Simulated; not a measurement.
System: Lu$_{2}$InNi$_{2}$.

Space group P4/mbm; the calculation finds a residual pressure of about 6 GPa at this fixed cell; computed without spin polarisation. The cell comes from a database of computed structures, not from a measurement.

```
CELL_PARAMETERS angstrom
7.23597 0.00000 0.00000
0.00000 7.23597 0.00000
0.00000 0.00000 3.44271
ATOMIC_POSITIONS crystal
Lu 0.17271 0.67271 0.50000
Lu 0.82729 0.32729 0.50000
Lu 0.32729 0.17271 0.50000
Lu 0.67271 0.82729 0.50000
In 0.50000 0.50000 0.00000
In 0.00000 0.00000 0.00000
Ni 0.62053 0.12053 0.00000
Ni 0.37947 0.87947 0.00000
Ni 0.87947 0.62053 0.00000
Ni 0.12053 0.37947 0.00000
```

The calculation used an electronic-structure code, DFT PBE, scalar-relativistic, plane waves, PAW.

Q: What makes up the frontier states of this crystal?

A: The calculation finds no gap at the Fermi level.
The states at the Fermi level: Lu 5d (40 %), Ni 3d (30 %) and In 5p (20 %) by Löwdin projection on a minimal orbital set; in space Ni about 55 %, Lu about 25 % and In about 20 %. The two measures disagree here: the projection uses a minimal set of atomic orbitals, while the spatial cells share out diffuse density by volume.

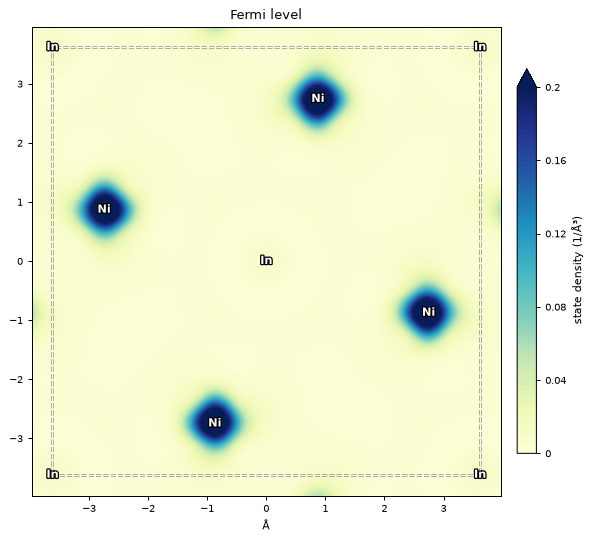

Computed densities of these states (window −0.25 to +0.25 eV about the Fermi level) on the (001) plane of the conventional cell.

In a PAW calculation such maps are meaningful between the atoms, not at the nuclei.

Run times: of two timed runs behind this (inputs of 10 atoms), the shorter needed 2.8 min of wall time and the longer 3.1 min, on 2 threads of Arm Neoverse N1. Launch command: `dft run input.yaml --threads 2 --pin off --max-ram 4096MiB --backend cpu --events-out ev --progress --plain --runs-dir out`. The hosts were shared, and the program was a development build.
